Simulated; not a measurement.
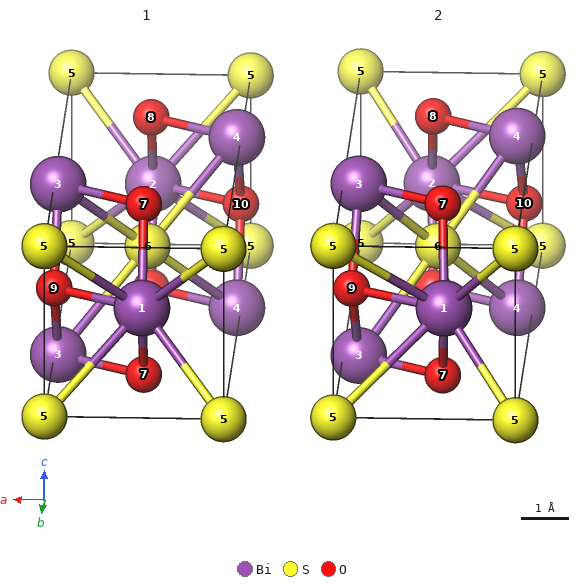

Two geometries of solid Bi$_{2}$SO$_{2}$ (set up in Pnnm): one is the relaxed structure, the other was perturbed away from it. Style: ball-and-stick. Shown: the cell of the calculation, from a free direction.

All numbers below come from DFT PBEsol, scalar-relativistic, plane waves, PAW. (plane-wave cutoff 420 eV; k-point mesh 8 × 4 × 8; occupations gaussian; smearing width 0.02 eV; no spin polarisation)

**Which one is perturbed?**

Structure 2 is the perturbed one. The volume is changed by +3.0 %. The cell's shape and the atoms are relaxed at that volume. The energy rises by 2.8 meV per atom. Pressure: 0.0 GPa before, −1.6 GPa after. The volume changes by +3.0 %, with a 3.822 → 3.885 Å (+1.7 %), b 11.908 → 11.978 Å (+0.6 %), c 3.819 → 3.847 Å (+0.7 %). The largest moves relative to the cell, 0.25 Å, are those of Bi1, Bi2, Bi3 and Bi4. Bi1 goes along −a. Largest moves by element: Bi 0.25 Å, O 0.18 Å. S stays in place. Near-neighbour distances before and after: Bi–S 3.242 → 3.442 Å, Bi–S 3.137 → 3.038 Å, Bi–O 2.320 → 2.394 Å, Bi–O 2.281 → 2.243 Å. The space group stays Pnnm (No. 58).

Wall time of the runs with 10 atoms in the input: PBEsol single point, 69 s; PBEsol fixed-volume relaxation, 92 s. They ran on 2 threads of AMD EPYC 9R45 (Zen 5). This isn't a like-for-like benchmark. The hosts were shared with other jobs. The program was a development build.
